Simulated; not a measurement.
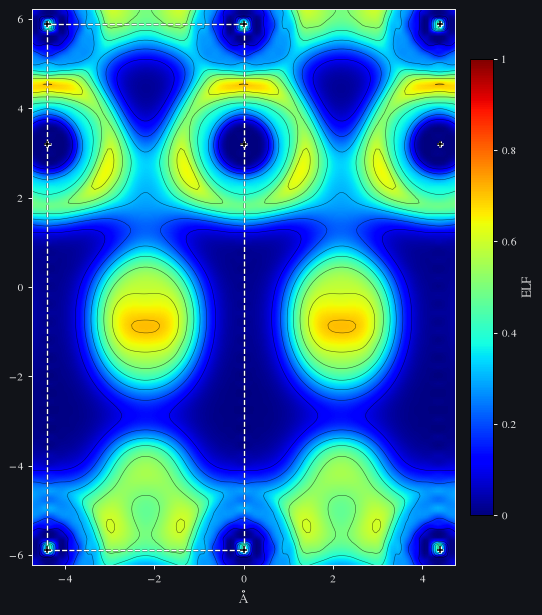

The electron localisation function on a plane through atoms (crosses mark nuclei in the plane).

Method: DFT PBE, scalar-relativistic, plane waves, PAW.

Candidates:
A. InP, a = 5.96 Å, b = 5.96 Å, c = 5.96 Å, α = 90.00°, β = 90.00°, γ = 90.00°. Space group F-43m.
B. GaSb, a = 4.39 Å, b = 4.39 Å, c = 11.76 Å, α = 90.00°, β = 90.00°, γ = 120.00°. Space group P3m1; not relaxed (largest force 0.8 eV/Å).

### Which candidate gave the map?

Candidate B: GaSb on the (010) plane of the conventional cell, which holds Ga and Sb. Ga–Sb (2.69 Å): the ELF peaks at about 0.70 between the atoms.

Of two timed runs behind this, the shorter took 4.6 s of wall time and the longer 56 s, on 2 threads of Arm Neoverse V2 or Intel Xeon Platinum 8488C (Sapphire Rapids). Shared hosts; development build.
